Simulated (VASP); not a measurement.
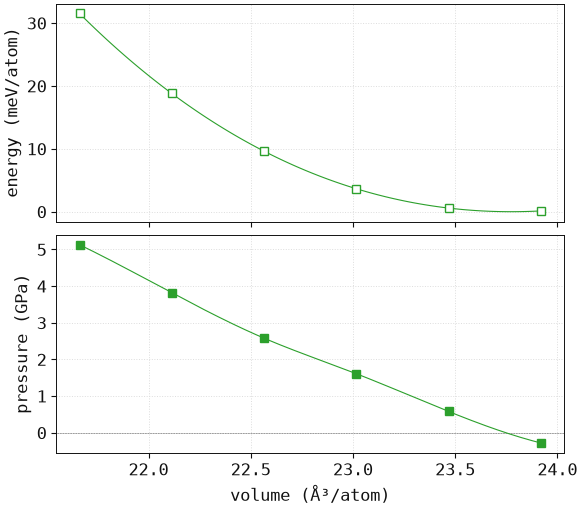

Caption: Energy and pressure against volume for DyZn, space group P4/mmm (No. 123).

A third-order Birch–Murnaghan fit gives V0 = 23.77 Å³/atom, B0 = 45.8 GPa and B′ = 4.2. The energy falls from 31.53 meV/atom at volume 21.66 Å³/atom to 0.13 meV/atom at 23.92 Å³/atom. The pressure falls from 5.13 GPa at volume 21.66 Å³/atom to −0.28 GPa at 23.92 Å³/atom, and changes sign near 23.77 Å³/atom.

Method: plane-wave DFT, collinear spins; energies at scaled volumes of the given cell, shape and fractions fixed, counted from the fit's minimum, third-order Birch-Murnaghan fit (VASP 6.6.1). Level: PBE, collinear spin.

- k mesh: 8×8×8
- occupations: Fermi–Dirac
- smearing width: 0.05 eV
- potentials: VASP PAW PBE potentials, recommended
- wave cutoff: 520 eV

Cell as given: a = 3.568 Å, b = 3.568 Å, c = 3.545 Å, α = 90.00°, β = 90.00°, γ = 90.00°; 2 atoms.

Limits of the calculation: may lie on a higher state; the atomic fractions, and in a volume scan the shape, are frozen while scaling, which makes layered, chain and framework solids too stiff.

Wall time of the runs with 2 atoms in the input: PBE equation of state (6 runs), 4.9 to 32 min each; PBE single point, 5.7 min. They ran on one MPI rank of Intel Xeon 6975P-C (Granite Rapids). Launch command: `mpirun -np 1 vasp_std > vasp.out`. The times give a sense of scale, and aren't a controlled comparison. The hosts were shared with other jobs, which can slow a run.
